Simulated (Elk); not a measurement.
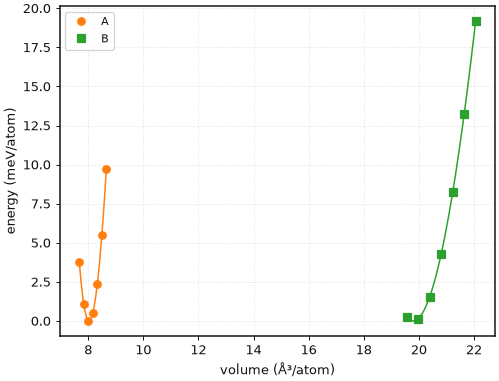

The figure compares two calculations of the energy against volume, each curve from its own zero. The first is for LiF, space group Fm-3m (No. 225).

The cell holds 2 atoms.

Method: all-electron LAPW DFT, no spin polarisation; energies at scaled volumes of the given cell, shape and fractions fixed, counted from the fit's minimum, third-order Birch-Murnaghan fit (Elk 11.2.3 (patched build)). Level: PBEsol.

k mesh 11×11×11; occupations Fermi–Dirac; smearing width 0.05 eV; potentials APW+lo converged; program settings rgkmax 10.

In the second, F is replaced by Br on all its sites, which gives LiBr in the same structure. The second calculation uses k mesh 8×8×8.

Which of A and B is the second calculation, and what did the change do?

B. The equilibrium volume rises from 8.03 to 19.80 Å³/atom (+147 %) and the bulk modulus falls from 72.5 to 28.8 GPa (−60 %).

V0 and the bulk modulus come from third-order Birch–Murnaghan fits.

Of two timed runs behind this (PBEsol equation of state; inputs of 2 atoms), the shorter took 4.2 min of wall time and the longer 5.2 min, on 2 threads of Arm Neoverse V2. Launch command: `OMP_NUM_THREADS=2 elk`. The hosts were shared, so the times are rough.
